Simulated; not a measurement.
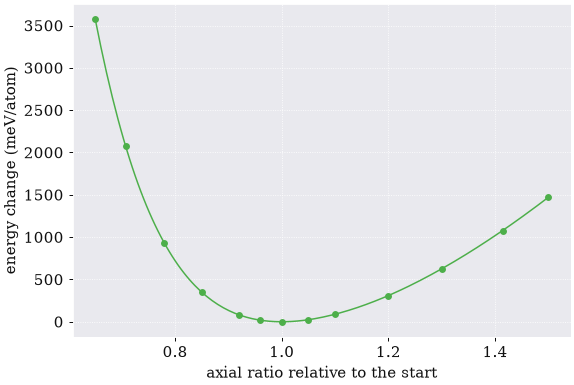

The figure shows the energy change against relative axial ratio for NaWO₃, space group Pm-3m (No. 221).

Cell as given: a = 3.850 Å, b = 3.850 Å, c = 3.850 Å, α = 90.00°, β = 90.00°, γ = 90.00°; 5 atoms.

Computed with an electronic-structure code: deformation of a crystal at fixed volume, lengths along the axis scaled against those across it, fractional coordinates fixed, by plane-wave density functional theory with PAW datasets, free energies less that of the undisturbed cell; scalar-relativistic. Level: PBEsol, no spin polarisation.

wave cutoff 420 eV; k mesh 14×14×14; occupations Gaussian; smearing width 0.15 eV; k shift (0, 0, 0) (mesh steps); start as given; path tetragonal; axis direction (0, 0, 1) (Cartesian unit vector).

Give the values behind the plot as a table.

```tsv
axial ratio relative to the start	energy change (meV/atom)
0.650	3580
0.707	2078
0.780	927
0.850	349
0.920	81
0.960	18
1.000	0
1.050	24
1.100	89
1.200	310
1.300	626
1.414	1077
1.500	1471
```

Caveats: atoms far too close at some points of the scan; no spin polarisation, a magnetic state may lie lower; reference crystal is not relaxed.

Run times: 13 of the runs behind this (PBEsol single point; inputs of 5 atoms) took 8.4 to 32 s of wall time each (median 22 s), on one thread of Arm Neoverse V1. Launch command: `dft run input.yaml --threads 1 --pin off --max-ram 2560MiB --backend cpu --events-out ev --progress --plain --runs-dir out`. The hosts were shared with other jobs. The program was a development build.
